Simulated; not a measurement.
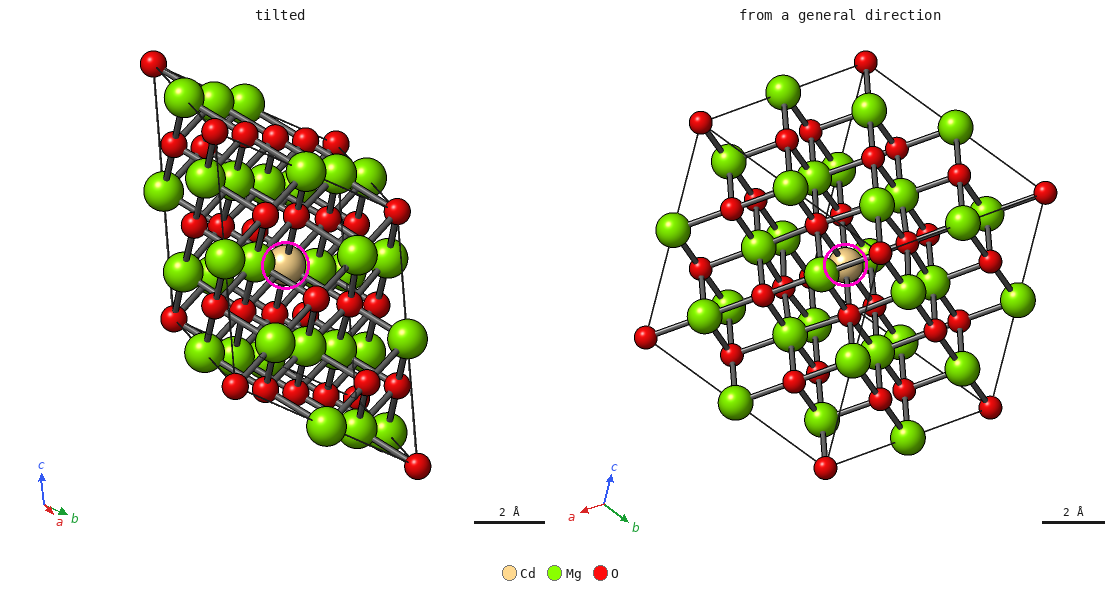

A ball-and-stick rendering, viewed slightly off an axis and from a general direction. The lines enclose the supercell; boundary atoms appear with their images. The host is MgO, in a cell of 32 sites, and the cell is neutral. A ring marks the defect's site.

> Where does the cell differ from the host, and how?

Cadmium on a magnesium site (a substitutional impurity). It is bonded to six O in an octahedral arrangement at about 2.2 Å.

The atoms were relaxed in the host's cell with DFT PBE, scalar-relativistic, plane waves, PAW.

The PBE relaxation behind this (32 atoms in its input) took 8.2 s (wall time) on 8 threads of Arm Neoverse V1, with a peak memory of 0.81 GiB. The machine was shared, and the program was a development build.
